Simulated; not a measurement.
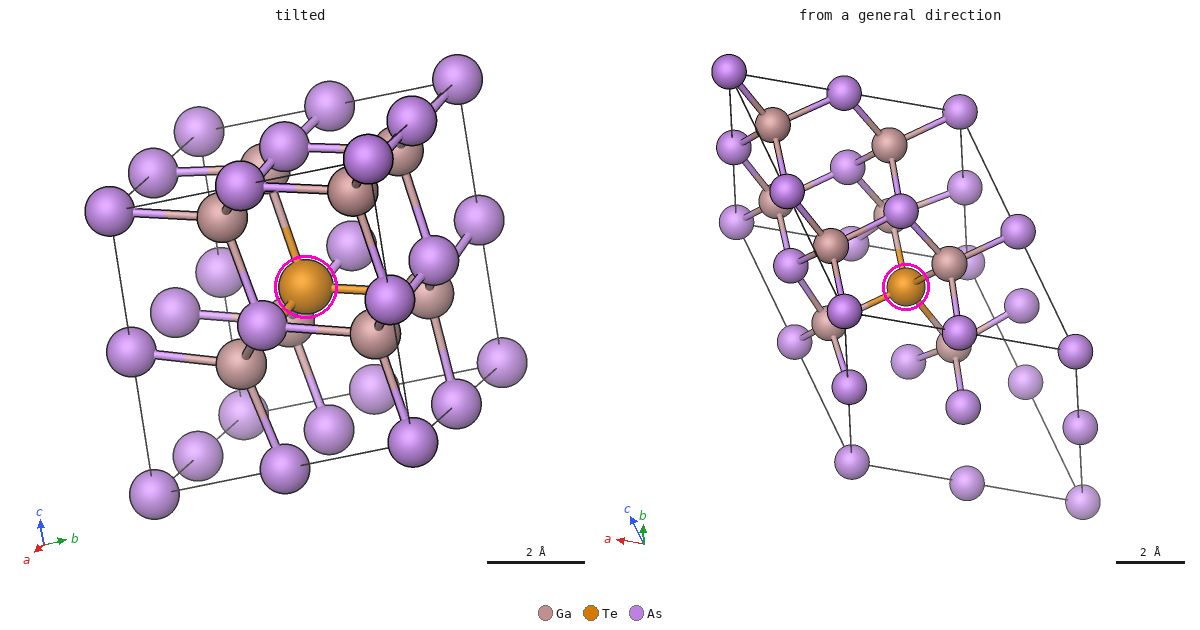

The image is a ball-and-stick drawing of a crystal, viewed slightly off an axis and from a general direction. The frame is the supercell; atoms at its boundary are shown with their periodic copies. The host is GaAs, in a cell of 16 sites, and the cell is neutral. A ring marks the defect's site.

Q: Which defect is modelled here, and what are its neighbours?

A: Tellurium on an arsenic site (a substitutional impurity). It is bonded to four Ga in a tetrahedral arrangement at about 2.6 Å.

Results below were computed with DFT LDA, scalar-relativistic, plane waves, PAW; the settings were an energy cutoff of 420 eV, a 3×3×3 k-point grid, Gaussian smearing of 0.02 eV, collinear spins.

Q: Does the cell have a net magnetic moment?

A: No net moment in this solution.

The atoms were relaxed in the host's cell with DFT LDA, scalar-relativistic, plane waves, PAW.

The LDA relaxation behind this (16 atoms in its input) took 5.6 min (wall time) on 4 threads of Intel Xeon at 2.1 GHz (Emerald Rapids), with a peak memory of 1.9 GiB. The machine was shared with other jobs. The program was a development build.
